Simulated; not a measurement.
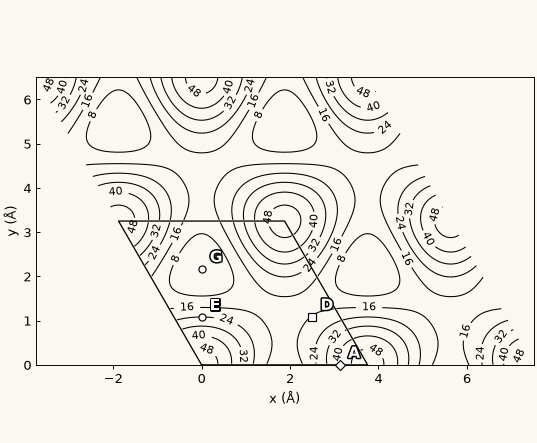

A bilayer of two ZrSe₂ sheets (1T type) (6 atoms in the cell). The upper layer of a bilayer is slid over the lower one; relaxed at each slide: nothing; the origin of the map has Se4 above Se3; the distance between the facing planes is held at 3.51 Å. Places are given modulo a cell vector. The map is drawn in real space over the plane of the slide. Grid: 6 × 6 points; 10 points were computed and 26 follow by symmetry. Energies are in mJ/m², from the lowest grid point. At a held distance the lowest stacking need not be the one that binds best once the distance relaxes. Computed with DFT PBE+D3(BJ), scalar-relativistic, plane waves, PAW. Settings: cutoff 420 eV, k-mesh 9×9×1, gaussian smearing 0.05 eV, no spin polarisation.

In the figure: contour lines labelled in mJ/m², the outline of one cell of the 2 × 2 shown, lettered points. Between grid points the surface is interpolated.

**What kind of point is each of E, G: minimum, saddle, maximum or slope?**

E: on a slope; G: minimum. (In these two coordinates alone; a stationary point may lie a little off the grid point.)

**Rank the lettered points by energy, lowest first.**

G (0.0 mJ/m²), D (16.3 mJ/m²), E (24.0 mJ/m²), A (41.5 mJ/m²).

PAW datasets: the set soft_1.

The run behind this (6 atoms in its input) took 7.9 min (wall time) on 2 threads of Arm Neoverse N1. The command was `dft run input.yaml --threads 2 --pin off --max-ram 6144MiB --backend cpu --events-out ev --progress --plain --runs-dir out`. The host was shared with other jobs. The program was a development build.
